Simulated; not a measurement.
The calculation's input:

```
crystal:
  lattice:
    - [1.0e-10, 5.4944476069, -5.1427755738]
    - [4.7583312073, -2.7472238035, -5.1427755738]
    - [-4.7583312073, -2.7472238034, -5.1427755738]
  atoms:
    - { symbol: Al, position: [0.0002348709, 0.0002348709, 0.0002348709] }
    - { symbol: Al, position: [0.3335682043, 0.6669015376, 0.0002348709] }
    - { symbol: Al, position: [0.0002348709, 0.3335682043, 0.6669015376] }
    - { symbol: Al, position: [0.6669015376, 0.3335682043, 0.0002348709] }
    - { symbol: Al, position: [0.3335682043, 0.0002348709, 0.6669015376] }
    - { symbol: Al, position: [0.0002348709, 0.6669015376, 0.3335682043] }
    - { symbol: Al, position: [0.6669015376, 0.6669015376, 0.6669015376] }
    - { symbol: Al, position: [0.3335682043, 0.3335682043, 0.3335682043] }
    - { symbol: Al, position: [0.6669015376, 0.0002348709, 0.3335682043] }
    - { symbol: Ga, position: [0.9453540963, 0.2786874296, 0.2786874296] }
    - { symbol: Ga, position: [0.2786874296, 0.9453540963, 0.2786874296] }
    - { symbol: Ga, position: [0.9453540963, 0.612020763, 0.9453540963] }
    - { symbol: Ga, position: [0.612020763, 0.612020763, 0.2786874296] }
    - { symbol: Ga, position: [0.2786874296, 0.2786874296, 0.9453540963] }
    - { symbol: Ga, position: [0.9453540963, 0.9453540963, 0.612020763] }
    - { symbol: Ga, position: [0.612020763, 0.9453540963, 0.9453540963] }
    - { symbol: Ga, position: [0.2786874296, 0.612020763, 0.612020763] }
    - { symbol: Ga, position: [0.612020763, 0.2786874296, 0.612020763] }
    - { symbol: Sb, position: [0.0738899677, 0.407223301, 0.407223301] }
    - { symbol: "N", position: [0.407223301, 0.0738899677, 0.407223301] }
    - { symbol: "N", position: [0.0738899677, 0.7405566343, 0.0738899677] }
    - { symbol: "N", position: [0.7405566343, 0.7405566343, 0.407223301] }
    - { symbol: "N", position: [0.407223301, 0.407223301, 0.0738899677] }
    - { symbol: "N", position: [0.0738899677, 0.0738899677, 0.7405566343] }
    - { symbol: "N", position: [0.7405566343, 0.0738899677, 0.0738899677] }
    - { symbol: "N", position: [0.407223301, 0.7405566343, 0.7405566343] }
    - { symbol: "N", position: [0.7405566343, 0.407223301, 0.7405566343] }
    - { symbol: "N", position: [0.123943284, 0.123943284, 0.123943284] }
    - { symbol: "N", position: [0.4572766173, 0.7906099507, 0.123943284] }
    - { symbol: "N", position: [0.123943284, 0.4572766173, 0.7906099507] }
    - { symbol: "N", position: [0.7906099507, 0.4572766173, 0.123943284] }
    - { symbol: "N", position: [0.4572766173, 0.123943284, 0.7906099507] }
    - { symbol: "N", position: [0.123943284, 0.7906099507, 0.4572766173] }
    - { symbol: "N", position: [0.7906099507, 0.7906099507, 0.7906099507] }
    - { symbol: "N", position: [0.4572766173, 0.4572766173, 0.4572766173] }
    - { symbol: "N", position: [0.7906099507, 0.123943284, 0.4572766173] }
  host:
    lattice:
      - [3.1722208049, 0.0, 0.0]
      - [-1.5861104024, 2.7472238034, 0.0]
      - [0.0, 0.0, 5.1427755738]
    atoms:
      - { symbol: Al, position: [0.0, 0.0, 0.9992953872] }
      - { symbol: Ga, position: [0.6666666667, 0.3333333333, 0.4972710445] }
      - { symbol: "N", position: [0.6666666667, 0.3333333333, 0.1116634303] }
      - { symbol: "N", position: [0.0, 0.0, 0.628170148] }
basis:
  ecutwfc: 420
  xc_grid: 2
kpoints:
  mp_grid: { grid: [2, 2, 2], shift: [0.5, 0.5, 0.5] }
hamiltonian:
  xc: pbe
scf:
  occupations: { method: gaussian, width: 0.01 }
output:
  forces: true
  stress: false
  eigenvalues: true
  charged_corrections:
    defect_position: [0.07388997, 0.4072233, 0.4072233]
    epsilon: [[9.3114, 0.0, 0.0], [0.0, 9.3114, 0.0], [0.0, 0.0, 10.5144]]
  write_density: true
  write_potential: true
  elf: true
  volumetric_format: npy
relax:
  adjacent_minimum: "off"
  f_tol: 0.025
  max_steps: 45
```

Launched as:

```sh
dft run input.yaml --threads 4 --pin off --max-ram 10240MiB --backend cpu --events-out ev --progress --plain --runs-dir out
```

The fields are those of the run's last geometry, not of the input's.

Theory: DFT PBE, scalar-relativistic, plane waves, PAW.

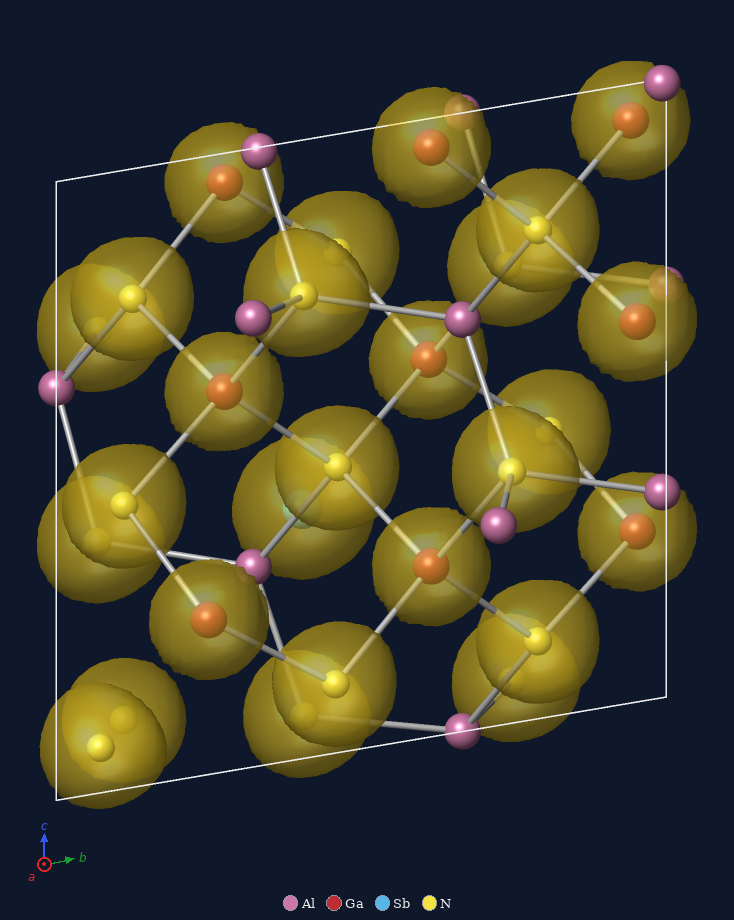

Al₉Ga₉SbN₁₇ (cell with a defect). Isosurface of the valence pseudo-density at 1 e/Å³ (yellow), seen along the a axis. Sticks mark near contacts.

What does this surface tell about the bonding?

Answer. At this value the density breaks into separate islands; it holds about 60 % of the electrons treated as valence (semicore included). It bridges none of the near contacts. It is pinched off along the sampled Al–N (1.83 Å), Ga–N (1.93 Å), Al–Sb (2.36 Å) and Ga–Sb (2.37 Å) contacts. On the grid the lowest density along these lines, outside the cores, is 0.63 e/Å³ (Al–N, 1.83 Å), 0.75 e/Å³ (Ga–N, 1.93 Å), 0.48 e/Å³ (Al–Sb, 2.36 Å) and 0.6 e/Å³ (Ga–Sb, 2.37 Å).

Metal or insulator at this level of theory?

Answer. It is gapped, with a Kohn–Sham gap of 2.4 eV on the k-point mesh (the band edges may lie off the mesh, which would make the gap smaller).

Time and hardware: a run of the PBE relaxation behind this (36 atoms in its input) took 51 s (wall time) on 4 threads of Arm Neoverse V2, with a peak memory of 0.97 GiB. The machine was shared, so the time is rough. The program was a development build.
